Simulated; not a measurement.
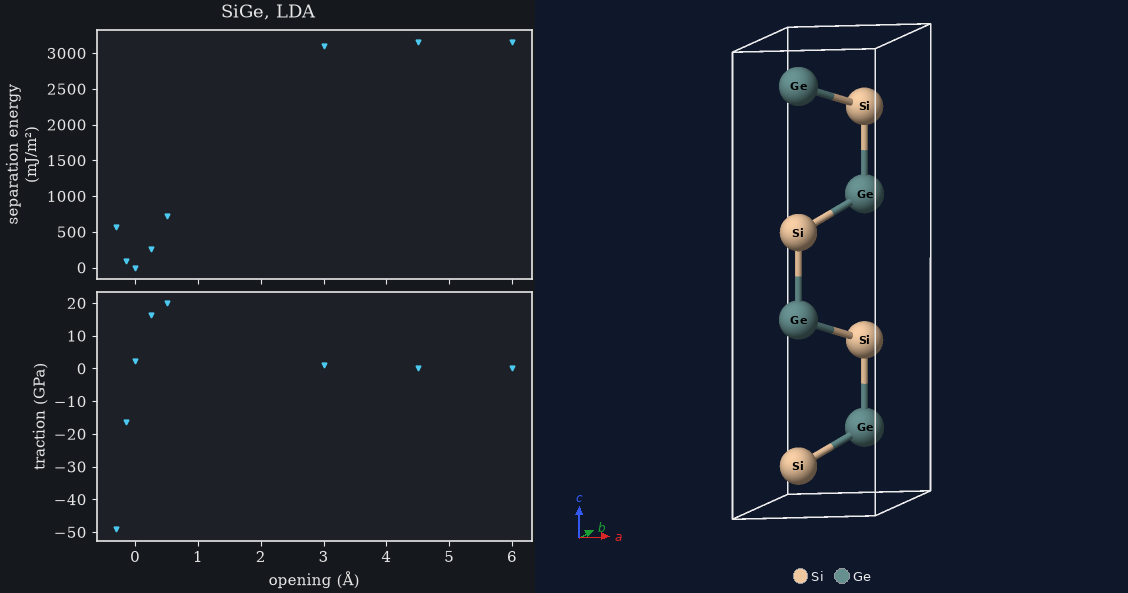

Plotted: separation energy and traction against opening for SiGe, space group P6_3mc (No. 186). The cell is drawn beside the plot.

Starting cell:
```
CELL_PARAMETERS angstrom
-1.95223 -3.38135 0.00000
1.95223 -3.38135 0.00000
0.00000 0.00000 12.90157
ATOMIC_POSITIONS crystal
Si 0.33333 0.33333 0.09355
Si 0.33333 0.33333 0.59355
Si 0.66667 0.66667 0.84355
Si 0.66667 0.66667 0.34355
Ge 0.33333 0.33333 0.90645
Ge 0.33333 0.33333 0.40645
Ge 0.66667 0.66667 0.65645
Ge 0.66667 0.66667 0.15645
```

How it was computed, with an electronic-structure code: rigid opening of a crystal across a plane by lengthening cell vector c along the normal, one cut a cell, unrelaxed, by plane-wave density functional theory with PAW datasets, free energies less that of the undisturbed cell; scalar-relativistic. Level: LDA, no spin polarisation.

```
          setting                          value
      wave cutoff                         420 eV
           k mesh                        10×10×3
      occupations                       Gaussian
   smearing width                        0.03 eV
          k shift         (0, 0, 0) (mesh steps)
            start                       as given
height of the cut  0 (fraction of cell vector c)
```

The points at opening 0.75 Å, 1.00 Å, 1.50 Å and 2.00 Å are left out of the plot. What values does the calculation give there?

| opening (Å) | separation energy (mJ/m²) | traction (GPa) |
| --- | --- | --- |
| 0.75 | 1221.3 | 19.36 |
| 1.00 | 1679.1 | 17.05 |
| 1.50 | 2372.5 | 10.89 |
| 2.00 | 2794.6 | 6.09 |

Keep in mind: gap closes along the scan on a mesh chosen for the insulator; narrow smearing for a metal; odd k mesh can miss points on the zone edge; reference crystal is not relaxed.

Cost: 12 of the runs behind this (LDA single point; inputs of 8 atoms) needed 4.8 to 9.7 s of wall time each (median 6.1 s), on 2 threads of Intel Xeon 6975P-C (Granite Rapids). Launch command: `dft run input.yaml --threads 2 --pin off --max-ram 5120MiB --backend cpu --events-out ev --progress --plain --runs-dir out`. The hosts were shared with other jobs. The program was a development build.
